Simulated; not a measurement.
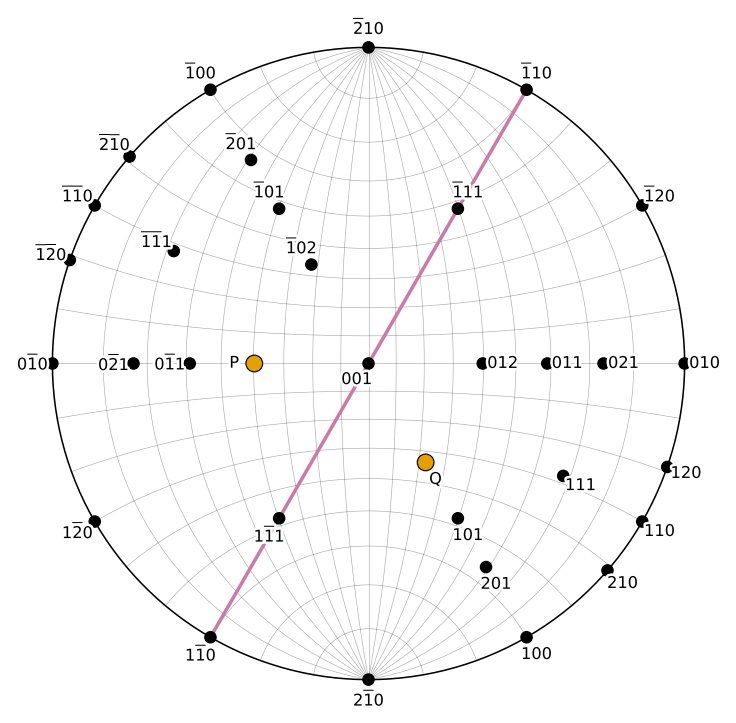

Stereographic projection of plane normals (upper hemisphere) centred on (0 0 1). Crystal: KClO₃, coordinates from a relaxation with DFT LDA, scalar-relativistic, plane waves, PAW. Geometry calculated from the standardised cell; symmetry tolerance 0.002 Å.

a = 5.585 Å, b = 5.585 Å, c = 8.040 Å, α = 90.00°, β = 90.00°, γ = 120.00°.

> Index the poles marked P, Q.

P is (0 −1 2), in four indices (0 −1 1 2), 39.7° from the centre; Q is (1 0 2), in four indices (1 0 −1 2), 39.7° from the centre.

> Which zone does the coloured great circle trace?

The zone [1 1 0]: its poles satisfy h + k = 0.

> What is the angle between the normals of (−1 −2 0) and (2 −1 0), and what are their d_hkl = 1/|g|?

109.1°; d = 1.828 Å and 2.792 Å.

The LDA cell relaxation behind this (5 atoms in its input) took 57 s of wall time on one thread of Intel Xeon 6975P-C (Granite Rapids). The host was shared, so the time is rough. The program was a development build.
